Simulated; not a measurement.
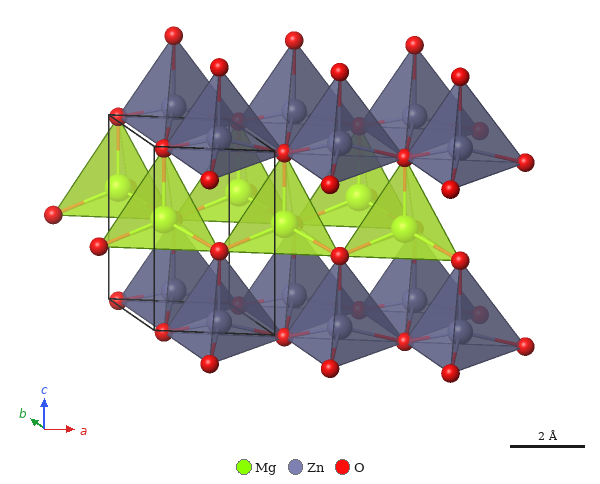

The starting point is a symmetric starting cell of MgZnO₂. A polyhedral model of the cell of the calculation, repeated 3 × 2 × 1 with one cell outlined, seen slightly off an axis.

All numbers below come from DFT PBE, scalar-relativistic, plane waves, PAW. (plane-wave cutoff 420 eV; k-point mesh 9 × 9 × 6; occupations gaussian; smearing width 0.02 eV; no spin polarisation)

Change: The cell is strained by −1.1 % along c and +7.9 % across it (volume +15.2 %) and atoms are displaced by up to 0.16 Å (root mean square over those that move 0.11 Å) relative to the cell: Mg1 0.10 Å along −c, O3 0.16 Å along +c, Zn2 0.06 Å along −c. No relaxation follows. The starting cell wasn't computed here and needn't be at equilibrium, so the pressure needn't be due to the change alone.

Input
```yaml
crystal:
  lattice:
    - [3.5678433187, 0.0, 0.0]
    - [-1.7839216593, 3.0898429506, 0.0]
    - [0.0, 0.0, 5.15336263]
  atoms:
    - { symbol: Mg, position: [0.33333333, 0.66666667, 0.4777472564] }
    - { symbol: Zn, position: [0.66666667, 0.33333333, -0.0093016552] }
    - { symbol: O, position: [0.33333333, 0.66666667, 0.9136709576] }
    - { symbol: O, position: [0.66666667, 0.33333333, 0.3898834412] }
basis:
  ecutwfc: 420
kpoints:
  mp_grid: { grid: [9, 9, 6] }
hamiltonian:
  xc: pbe
scf:
  occupations: { method: gaussian, width: 0.02 }
output:
  forces: true
  stress: true
  eigenvalues: true
```

Command:
```bash
dft run input.yaml --threads 1 --pin off --max-ram 1331MiB --backend cpu --events-out ev --progress --plain --runs-dir out
```

Question: What does the calculation give for the changed structure?

Answer: The pressure is −13.6 GPa (not all of it need come from the change, since the unchanged cell can be under pressure at this level too). The principal stresses (compression positive) are −10.3 GPa along c and −15.3 GPa across it. The largest force is 0.75 eV/Å, on O3, along −c. The forces mostly point back along the displacements (cosine −0.83). Near-neighbour distances before and after: Mg–O 2.011 → 2.246 Å, Mg–O 1.989 → 2.109 Å, O–Zn 2.010 → 2.057 to 2.098 Å. The space group stays P3m1 (No. 156).

Drawn alike, the variant:

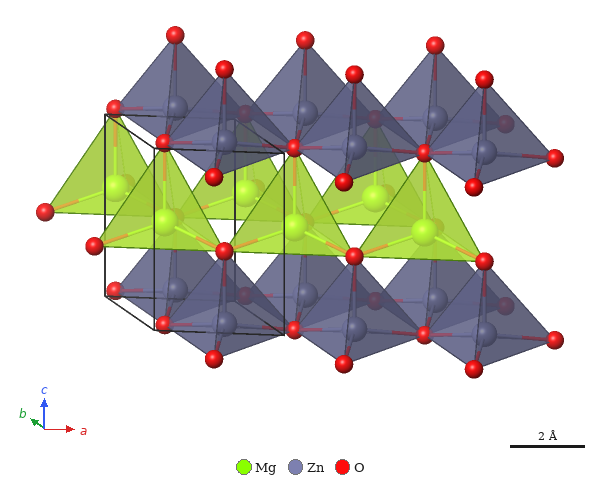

The PBE single point behind this (4 atoms in its input) took 4.9 s of wall time on one thread (processor not recorded). The program was a development build.
